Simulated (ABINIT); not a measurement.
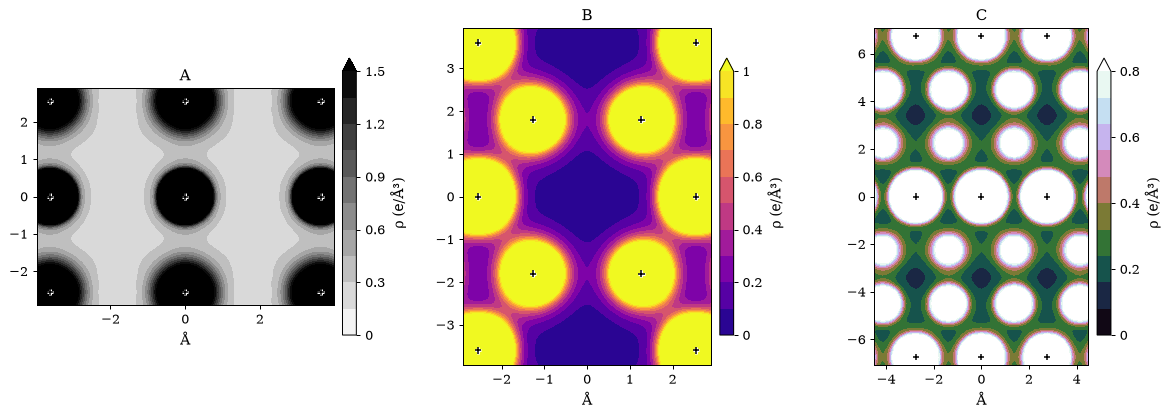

The valence charge density (pseudo) of 3 systems, each on a plane through atoms (crosses mark nuclei in the plane).

These are results of Kohn-Sham DFT of a periodic cell, PBE, JTH PAW PBE v2.0 (ABINIT 10.8.3), not measurements.

System 1: ZrO2, the (011) plane of the conventional cell. Space group Fm-3m; a cell that goes back to a database of computed crystals (as listed there, or changed since), not necessarily the ambient phase; computed pressure about 3 GPa in this cell.

System 2: Ni3Pt, the (101) plane of the conventional cell. Space group Pm-3m; a cell that goes back to a database of computed crystals (as listed there, or changed since), not necessarily the ambient phase; computed pressure about 6 GPa in this cell; spin-polarised.

```
Pt Ni
1.0
     3.62457    0.00000    0.00000
     0.00000    3.62457    0.00000
     0.00000    0.00000    3.62457
Pt Ni
1 3
Direct
  0.00000 0.00000 0.00000
  0.50000 0.50000 0.00000
  0.00000 0.50000 0.50000
  0.50000 0.00000 0.50000
```

System 3: PdRh, the (010) plane of the conventional cell. Space group R-3m; a cell that goes back to a database of computed crystals (as listed there, or changed since), not necessarily the ambient phase; computed pressure about −2 GPa in this cell.

### Match each panel to its system.

Panel A is system 2, Ni3Pt: the plane holds Pt and Ni. Ni–Pt (2.56 Å): the density is about 0.41 e/Å³ at the midpoint. Panel B is system 1, ZrO2: the plane holds Zr and O. Zr–O (2.20 Å): ρ is about 0.53 e/Å³ halfway. Panel C is system 3, PdRh: the plane holds Pd and Rh. Pd–Pd (2.76 Å): ρ at the midpoint is about 0.3 e/Å³.

Timing: 3 timed runs behind this (PBE single point; inputs of 2 to 4 atoms) took 22 s to 8.3 min of wall time each, on one thread of Arm Neoverse V1 or Arm Neoverse V2. Launch command: `abinit run.abi > log 2>&1`. The hosts were shared, so the times are rough.
